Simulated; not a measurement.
The structure in question:

```yaml
crystal:
  lattice:
    - [2.46000, 0.00000, 0.00000]
    - [-1.23000, 2.13042, 0.00000]
    - [0.00000, 0.00000, 33.45000]
  atoms:
    - { symbol: C, position: [0.00000, 0.00000, 0.05000] }
    - { symbol: C, position: [0.66667, 0.33333, 0.28333] }
    - { symbol: C, position: [0.00000, 0.00000, 0.28300] }
    - { symbol: C, position: [0.66667, 0.33333, 0.05033] }
    - { symbol: C, position: [0.66667, 0.33333, 0.38333] }
    - { symbol: C, position: [0.33333, 0.66667, 0.61667] }
    - { symbol: C, position: [0.66667, 0.33333, 0.61633] }
    - { symbol: C, position: [0.33333, 0.66667, 0.38367] }
    - { symbol: C, position: [0.33333, 0.66667, 0.71667] }
    - { symbol: C, position: [0.00000, 0.00000, 0.95000] }
    - { symbol: C, position: [0.33333, 0.66667, 0.94967] }
    - { symbol: C, position: [0.00000, 0.00000, 0.71700] }
```

### Before looking at a picture, describe the arrangement of atoms.

The element is carbon. Space group: R-3m (No. 166). Lattice: rhombohedral (trigonal R). The cell holds twelve atoms. C is linked to three C in a trigonal planar arrangement at 1.42 Å. The contacts within bonding distance build C layers parallel to (001).

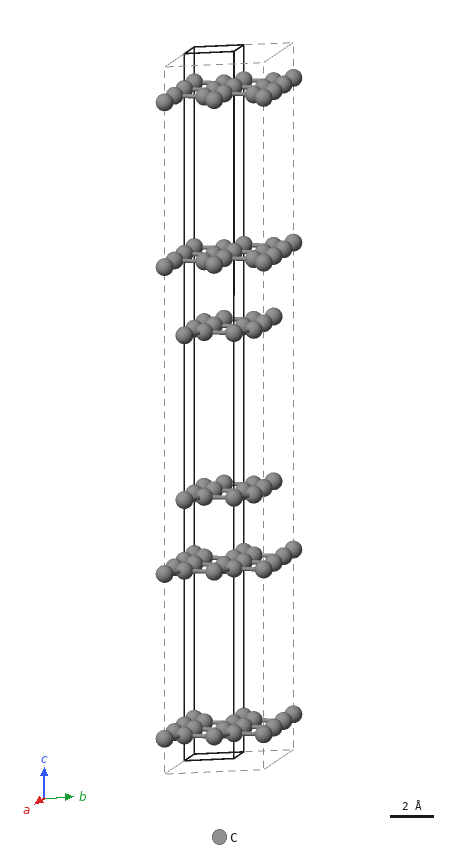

This ball-and-stick model is shown slightly off an axis. A block of 3×2×1 cells is shown, with one conventional unit cell in solid outline. Colours: carbon grey.

The initial geometry was a structure based on an entry of the Crystallography Open Database. Earlier steps of the study, as a rule a relaxation of our own, may have changed the cell and positions, so they can lie some per cent off the listed ones. A calculation with the program used it as input.

A run of the PBE+D3(BJ) single point behind this (4 atoms in its input) took 19 s of wall time on 4 threads of Arm Neoverse N1, with a peak memory of 0.54 GiB. The command was `dft run input.yaml --threads 4 --pin off --max-ram 5120MiB --backend cpu --events-out ev --progress --plain --runs-dir out`. The host was shared with other jobs. The program was a development build.
